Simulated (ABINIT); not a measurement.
# Run report: TaW, geometry relaxation (part 1 of 3)

TaW (Cmmm, 2 atoms in the cell), computed with Kohn-Sham DFT of a periodic cell, PBEsol, PseudoDojo NC SR PBEsol v0.4.1 standard, no spin polarisation (ABINIT 10.8.3).

The structure derives from a Materials Project entry.

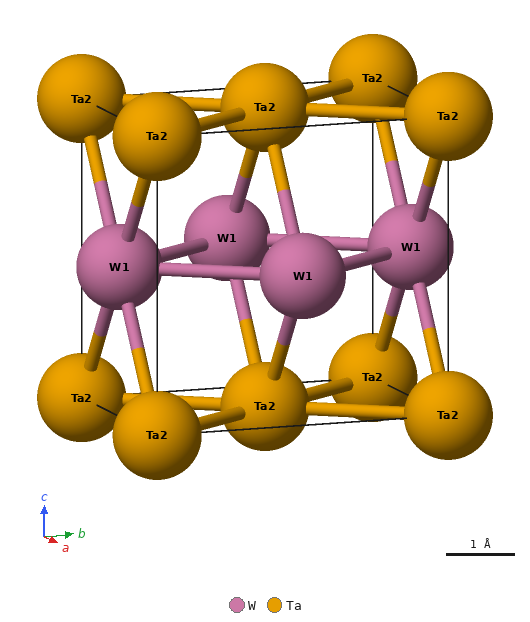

The structure as given in the input (ball-and-stick view of the cell 2 times as large as that of the calculation, set on its symmetry axes, seen slightly off an axis; atoms are numbered from 1 in the order of the input). An atom can appear more than once, as a periodic image. Near neighbours in the periodic cell (some may lie outside the picture): W has 4 Ta at 2.78 Å and 4 W at 2.82 Å; Ta has 4 Ta at 2.82 Å and 4 W at 2.78 Å.

Input:
```
# Pseudopotentials
pp_dirpath "./"
pseudos "W.upf, Ta.upf"

# Structure
acell 2.8156310853 2.8156310853 4.52139841 Angstrom
rprim
     0.5732742469    -0.8193635566     0.0000000000
     0.5732742469     0.8193635566     0.0000000000
     0.0000000000     0.0000000000     1.0000000000
ntypat 2
znucl 74 73
natom 2
typat 1 2
xcart
     1.6141287900     0.0000000000     2.2606992050
     0.0000000000     0.0000000000     0.0000000000 Angstrom
chkprim 0
chksymtnons 0
tolsym 1.0e-6

# Plane-wave basis
ecut 37.0

# k points
kptopt 1
ngkpt 7 7 4
nshiftk 1
shiftk 0.0 0.0 0.0

# Exchange and correlation
ixc -116133

# Bands and occupations
nband 18
occopt 3
tsmear 0.05 eV

# SCF cycle
nstep 100
tolvrs 1.0e-10

# Output
iomode 3
prtwf 0
prtden 0
prteig 0
prtebands 0
enunit 2

# Relaxation
ionmov 22
ntime 60
tolmxf 0.0005
optcell 2
dilatmx 1.08
ecutsm 0.5
```

Hardware: 1 thread of Arm Neoverse V2, 24 GiB of memory available, shared host.

Launched with:
```bash
abinit run.abi > log 2>&1
```

The program's output:
```
.Version 10.8.3 of ABINIT
 Symmetries : space group Cm m m (# 65); Bravais oC (1-face-center ortho.)
================================================================================
 Values of the parameters that define the memory need of the present run
     intxc =       0    ionmov =      22      iscf =       7    lmnmax =       8
     lnmax =       8     mgfft =      54  mpssoang =       4    mqgrid =    3001
     natom =       2  nloc_mem =       1    nspden =       1   nspinor =       1
    nsppol =       1      nsym =       8    n1xccc =    2501    ntypat =       2
    occopt =       3   xclevel =       2
       mpw =        3097          nfft =       55296          nkpt =          48
================================================================================
================================================================================

--------------------------------------------------------------------------------
------------- Echo of variables that govern the present computation ------------
--------------------------------------------------------------------------------
 -outvars: echo values of preprocessed input variables --------
            acell      5.3207716228E+00  5.3207716228E+00  8.5442047010E+00 Bohr
              amu      1.83850000E+02  1.80947900E+02
          chkprim           0
      chksymtnons           0
          dilatmx      1.08000000E+00
             ecut      3.70000000E+01 Hartree
           ecutsm      5.00000000E-01 Hartree
           enunit           2
           ionmov          22
              ixc     -116133
         kptrlatt        7    0    0      0    7    0      0    0    4
          kptrlen      3.41768188E+01
            natom           2
            nband          18
            ngfft          32      32      54
             nkpt          48
            nstep         100
             nsym           8
            ntime          60
           ntypat           2
           occopt           3
          optcell           2
           prtden           0
        prtebands           0
           prteig           0
            prtwf           0
            rprim      5.7327424690E-01 -8.1936355660E-01  0.0000000000E+00
                       5.7327424690E-01  8.1936355660E-01  0.0000000000E+00
                       0.0000000000E+00  0.0000000000E+00  1.0000000000E+00
          spgroup          65
           tolmxf      5.00000000E-04
           tolsym      1.00000000E-06
           tolvrs      1.00000000E-10
           tsmear      1.83746611E-03 Hartree
            typat      1  2
           xangst      1.6141287900E+00 -8.1400761597E-18  2.2606992050E+00
                       2.6412921001E-11  5.1424278592E-28  0.0000000000E+00
            xcart      3.0502613450E+00 -1.5382514586E-17  4.2721023505E+00
                       4.9913186877E-11  9.7177802762E-28  0.0000000000E+00
             xred      5.0000000001E-01  5.0000000001E-01  5.0000000000E-01
                       8.1817885800E-12  8.1817885800E-12  0.0000000000E+00
            znucl       74.00000   73.00000

================================================================================

 chkinp: Checking input parameters for consistency.

================================================================================
== DATASET  1 ==================================================================

--- !DatasetInfo
iteration_state: {dtset: 1, }
dimensions: {natom: 2, nkpt: 48, mband: 18, nsppol: 1, nspinor: 1, nspden: 1, mpw: 3097, }
cutoff_energies: {ecut:  37.0, pawecutdg:  -1.0, }
electrons: {nelect:   2.70000000E+01, charge:   0.00000000E+00, occopt:   3.00000000E+00, tsmear:   1.83746611E-03, }
meta: {optdriver: 0, ionmov: 22, optcell: 2, iscf: 7, paral_kgb: 0, }
...

 Real(R)+Recip(G) space primitive vectors, cartesian coordinates (Bohr,Bohr^-1):
 R(1)=  3.0502613 -4.3596464  0.0000000  G(1)=  0.1639204 -0.1146882  0.0000000
 R(2)=  3.0502613  4.3596464  0.0000000  G(2)=  0.1639204  0.1146882  0.0000000
 R(3)=  0.0000000  0.0000000  8.5442047  G(3)=  0.0000000  0.0000000  0.1170384
 Unit cell volume ucvol=  2.2724271E+02 bohr^3
 Angles (23,13,12)=  9.00000000E+01  9.00000000E+01  1.10042268E+02 degrees

 getcut: wavevector=  0.0000  0.0000  0.0000  ngfft=  32  32  54
         ecut(hartree)=     43.157   => boxcut(ratio)=   2.03475

--- Pseudopotential description ------------------------------------------------
- pspini: atom type   1  psp file is ./W.upf
12 -116133 3 -1 1396                          pspcod,pspxc,lmax,lloc,mmax
     nproj     2     2     2     2

- pspini: atom type   2  psp file is ./Ta.upf
12 -116133 3 -1 1432                          pspcod,pspxc,lmax,lloc,mmax
     nproj     2     2     2     2

   8.96979861E+02                                ecore*ucvol(ha*bohr**3)
--------------------------------------------------------------------------------

================================================================================

=== [ionmov=22] Limited-memory Broyden-Fletcher-Goldfarb-Shanno method
================================================================================

--- Iteration: ( 1/60) Internal Cycle: (1/1)
--------------------------------------------------------------------------------

---SELF-CONSISTENT-FIELD CONVERGENCE--------------------------------------------

--- !BeginCycle
iteration_state: {dtset: 1, itime: 1, icycle: 1, }
solver: {iscf: 7, nstep: 100, nline: 4, wfoptalg: 0, }
tolerances: {tolvrs: 1.00E-10, }
...

     iter   Etot(hartree)      deltaE(h)  residm     vres2
 ETOT  1  -140.85320402446    -1.409E+02 3.977E-01 1.135E+02
 ETOT  2  -140.88007424746    -2.687E-02 2.330E-02 4.118E+02
 ETOT  3  -140.91635848411    -3.628E-02 1.302E-02 2.936E+01
 ETOT  4  -140.91905864701    -2.700E-03 1.071E-02 1.735E-02
 ETOT  5  -140.91906180865    -3.162E-06 2.761E-03 5.137E-04
 ETOT  6  -140.91906187804    -6.939E-08 2.138E-03 1.571E-05
 ETOT  7  -140.91906187983    -1.790E-09 1.059E-03 1.172E-07
 ETOT  8  -140.91906187985    -1.870E-11 1.216E-03 1.916E-09
 ETOT  9  -140.91906187985     2.274E-13 5.473E-04 3.212E-11

 At SCF step    9       vres2   =  3.21E-11 < tolvrs=  1.00E-10 =>converged.

 Cartesian components of stress tensor (hartree/bohr^3)
  sigma(1 1)=  2.01106949E-04  sigma(3 2)=  0.00000000E+00
  sigma(2 2)=  1.72956704E-04  sigma(3 1)=  0.00000000E+00
  sigma(3 3)=  1.44311298E-04  sigma(2 1)=  0.00000000E+00

--- !ResultsGS
iteration_state: {dtset: 1, itime: 1, icycle: 1, }
comment   : Summary of ground state results
lattice_vectors:
- [  3.0502613,  -4.3596464,   0.0000000, ]
- [  3.0502613,   4.3596464,   0.0000000, ]
- [  0.0000000,   0.0000000,   8.5442047, ]
lattice_lengths: [   5.32077,    5.32077,    8.54420, ]
lattice_angles: [ 90.000,  90.000, 110.042, ] # degrees, (23, 13, 12)
lattice_volume:   2.2724271E+02
convergence: {deltae:  2.274E-13, res2:  3.212E-11, residm:  5.473E-04, diffor: null, }
etotal    :  -1.40919062E+02
entropy   :   0.00000000E+00
fermie    :   5.88716512E-01
cartesian_stress_tensor: # hartree/bohr^3
- [  2.01106949E-04,   0.00000000E+00,   0.00000000E+00, ]
- [  0.00000000E+00,   1.72956704E-04,   0.00000000E+00, ]
- [  0.00000000E+00,   0.00000000E+00,   1.44311298E-04, ]
pressure_GPa:  -5.0837E+00
xred      :
- [  5.0000E-01,   5.0000E-01,   5.0000E-01,  W]
- [  8.1818E-12,   8.1818E-12,   0.0000E+00, Ta]
cartesian_forces: # hartree/bohr
- [ -0.00000000E+00,  -0.00000000E+00,  -0.00000000E+00, ]
- [ -0.00000000E+00,  -0.00000000E+00,  -0.00000000E+00, ]
force_length_stats: {min:   0.00000000E+00, max:   0.00000000E+00, mean:   0.00000000E+00, }
...

 Integrated electronic density in atomic spheres:
 ------------------------------------------------
 Atom  Sphere_radius  Integrated_density
    1        2.00000         10.15119594
    2        2.00000          9.28437454

---OUTPUT-----------------------------------------------------------------------

 Cartesian coordinates (xcart) [bohr]
  3.05026134504292E+00 -1.53825145859162E-17  4.27210235050745E+00
  4.99131868768064E-11  9.71778027619134E-28  0.00000000000000E+00
 Reduced coordinates (xred)
  5.00000000008182E-01  5.00000000008182E-01  5.00000000000000E-01
  8.18178857997509E-12  8.18178857997509E-12  0.00000000000000E+00
 Cartesian forces (fcart) [Ha/bohr]; max,rms= 0.00000E+00 0.00000E+00 (free atoms)
 -0.00000000000000E+00 -0.00000000000000E+00 -0.00000000000000E+00
 -0.00000000000000E+00 -0.00000000000000E+00 -0.00000000000000E+00
 Gradient of E wrt nuclear positions in reduced coordinates (gred)
 -0.00000000000000E+00  0.00000000000000E+00  0.00000000000000E+00
 -0.00000000000000E+00  0.00000000000000E+00  0.00000000000000E+00
 Scale of Primitive Cell (acell) [bohr]
  5.32077162280949E+00  5.32077162280949E+00  8.54420470101491E+00
 Real space primitive translations (rprimd) [bohr]
  3.05026134499300E+00 -4.35964636072154E+00  0.00000000000000E+00
  3.05026134499300E+00  4.35964636072154E+00  0.00000000000000E+00
  0.00000000000000E+00  0.00000000000000E+00  8.54420470101491E+00
 Unitary Cell Volume (ucvol) [Bohr^3]=  2.27242706724126E+02
 Angles (23,13,12)= [degrees]
  9.00000000000000E+01  9.00000000000000E+01  1.10042267966587E+02
 Lengths [Bohr]
  5.32077162292379E+00  5.32077162292379E+00  8.54420470101491E+00
 Stress tensor in cartesian coordinates (strten) [Ha/bohr^3]
  2.01106948705634E-04  0.00000000000000E+00  0.00000000000000E+00
  0.00000000000000E+00  1.72956704034385E-04  0.00000000000000E+00
  0.00000000000000E+00  0.00000000000000E+00  1.44311297676124E-04
 Total energy (etotal) [Ha]= -1.40919061879847E+02

--- Iteration: ( 2/60) Internal Cycle: (1/1)
--------------------------------------------------------------------------------

---SELF-CONSISTENT-FIELD CONVERGENCE--------------------------------------------

--- !BeginCycle
iteration_state: {dtset: 1, itime: 2, icycle: 1, }
solver: {iscf: 7, nstep: 100, nline: 4, wfoptalg: 0, }
tolerances: {tolvrs: 1.00E-10, }
...

     iter   Etot(hartree)      deltaE(h)  residm     vres2
 ETOT  1  -140.91728668361    -1.409E+02 2.075E-01 1.677E+01
 ETOT  2  -140.91465282969     2.634E-03 1.986E-01 5.173E+01
 ETOT  3  -140.91915042599    -4.498E-03 5.390E-03 3.411E+00
 ETOT  4  -140.91945140532    -3.010E-04 4.332E-03 6.037E-04
 ETOT  5  -140.91945154561    -1.403E-07 4.169E-03 1.145E-05
 ETOT  6  -140.91945154768    -2.068E-09 3.519E-03 9.159E-07
 ETOT  7  -140.91945154778    -9.484E-11 3.834E-03 2.666E-08
 ETOT  8  -140.91945154778    -3.553E-12 1.554E-03 9.895E-12

 At SCF step    8       vres2   =  9.89E-12 < tolvrs=  1.00E-10 =>converged.

 Cartesian components of stress tensor (hartree/bohr^3)
  sigma(1 1)=  6.88539226E-05  sigma(3 2)=  0.00000000E+00
  sigma(2 2)=  3.86670347E-05  sigma(3 1)=  0.00000000E+00
  sigma(3 3)=  1.62747126E-05  sigma(2 1)=  0.00000000E+00

--- !ResultsGS
iteration_state: {dtset: 1, itime: 2, icycle: 1, }
comment   : Summary of ground state results
lattice_vectors:
- [  3.0318585,  -4.3370255,   0.0000000, ]
- [  3.0318585,   4.3370255,   0.0000000, ]
- [  0.0000000,   0.0000000,   8.5072139, ]
lattice_lengths: [   5.29169,    5.29169,    8.50721, ]
lattice_angles: [ 90.000,  90.000, 110.088, ] # degrees, (23, 13, 12)
lattice_volume:   2.2372692E+02
convergence: {deltae: -3.553E-12, res2:  9.895E-12, residm:  1.554E-03, diffor: null, }
etotal    :  -1.40919452E+02
entropy   :   0.00000000E+00
fermie    :   5.99698968E-01
cartesian_stress_tensor: # hartree/bohr^3
- [  6.88539226E-05,   0.00000000E+00,   0.00000000E+00, ]
- [  0.00000000E+00,   3.86670347E-05,   0.00000000E+00, ]
- [  0.00000000E+00,   0.00000000E+00,   1.62747126E-05, ]
pressure_GPa:  -1.2141E+00
xred      :
- [  5.0000E-01,   5.0000E-01,   5.0000E-01,  W]
- [  8.1818E-12,   8.1818E-12,   0.0000E+00, Ta]
cartesian_forces: # hartree/bohr
- [ -0.00000000E+00,  -0.00000000E+00,  -0.00000000E+00, ]
- [ -0.00000000E+00,  -0.00000000E+00,  -0.00000000E+00, ]
force_length_stats: {min:   0.00000000E+00, max:   0.00000000E+00, mean:   0.00000000E+00, }
...

 Integrated electronic density in atomic spheres:
 ------------------------------------------------
 Atom  Sphere_radius  Integrated_density
    1        2.00000         10.17649510
    2        2.00000          9.30941195

---OUTPUT-----------------------------------------------------------------------

 Cartesian coordinates (xcart) [bohr]
  3.03185848248723E+00 -1.21145703735226E-16  4.25360697148724E+00
  4.96120502154174E-11 -1.00244499530960E-27  0.00000000000000E+00
 Reduced coordinates (xred)
  5.00000000008182E-01  5.00000000008182E-01  5.00000000000000E-01
  8.18178857997509E-12  8.18178857997509E-12  0.00000000000000E+00
 Cartesian forces (fcart) [Ha/bohr]; max,rms= 0.00000E+00 0.00000E+00 (free atoms)
 -0.00000000000000E+00 -0.00000000000000E+00 -0.00000000000000E+00
 -0.00000000000000E+00 -0.00000000000000E+00 -0.00000000000000E+00
 Gradient of E wrt nuclear positions in reduced coordinates (gred)
 -0.00000000000000E+00  0.00000000000000E+00  0.00000000000000E+00
 -0.00000000000000E+00  0.00000000000000E+00  0.00000000000000E+00
 Scale of Primitive Cell (acell) [bohr]
  5.29168741399960E+00  5.29168741399960E+00  8.50721394297449E+00
 Real space primitive translations (rprimd) [bohr]
  3.03185848243761E+00 -4.33702545876236E+00  0.00000000000000E+00
  3.03185848243761E+00  4.33702545876236E+00  0.00000000000000E+00
  0.00000000000000E+00  0.00000000000000E+00  8.50721394297449E+00
 Unitary Cell Volume (ucvol) [Bohr^3]=  2.23726922079014E+02
 Angles (23,13,12)= [degrees]
  9.00000000000000E+01  9.00000000000000E+01  1.10087974215554E+02
 Lengths [Bohr]
  5.29168741399960E+00  5.29168741399960E+00  8.50721394297449E+00
 Stress tensor in cartesian coordinates (strten) [Ha/bohr^3]
  6.88539225586031E-05  0.00000000000000E+00  0.00000000000000E+00
  0.00000000000000E+00  3.86670347049742E-05  0.00000000000000E+00
  0.00000000000000E+00  0.00000000000000E+00  1.62747125801062E-05
 Total energy (etotal) [Ha]= -1.40919451547781E+02

 Difference of energy with previous step (new-old):
           Absolute (Ha)=-3.89668E-04
           Relative     =-2.76519E-06

--- Iteration: ( 3/60) Internal Cycle: (1/1)
--------------------------------------------------------------------------------

---SELF-CONSISTENT-FIELD CONVERGENCE--------------------------------------------

--- !BeginCycle
iteration_state: {dtset: 1, itime: 3, icycle: 1, }
solver: {iscf: 7, nstep: 100, nline: 4, wfoptalg: 0, }
tolerances: {tolvrs: 1.00E-10, }
...

     iter   Etot(hartree)      deltaE(h)  residm     vres2
 ETOT  1  -140.91925301276    -1.409E+02 5.107E-04 1.795E+00
 ETOT  2  -140.91903119793     2.218E-04 5.375E-05 4.937E+00
 ETOT  3  -140.91944556643    -4.144E-04 2.107E-03 4.639E-01
 ETOT  4  -140.91948651607    -4.095E-05 1.067E-04 1.381E-04
 ETOT  5  -140.91948654007    -2.400E-08 1.114E-04 1.607E-06
 ETOT  6  -140.91948654034    -2.685E-10 2.967E-05 1.581E-07
 ETOT  7  -140.91948654035    -1.594E-11 5.716E-05 5.981E-09
 ETOT  8  -140.91948654036    -1.307E-12 1.527E-05 1.062E-12

 At SCF step    8       vres2   =  1.06E-12 < tolvrs=  1.00E-10 =>converged.

 Cartesian components of stress tensor (hartree/bohr^3)
  sigma(1 1)=  1.71038944E-05  sigma(3 2)=  0.00000000E+00
  sigma(2 2)= -5.71029096E-06  sigma(3 1)=  0.00000000E+00
  sigma(3 3)= -2.10814414E-05  sigma(2 1)=  0.00000000E+00
```

Time and hardware: the PBEsol cell relaxation behind this (2 atoms in its input) took 5.4 min of wall time on one thread of Arm Neoverse V2. The machine was shared, so the time is rough.
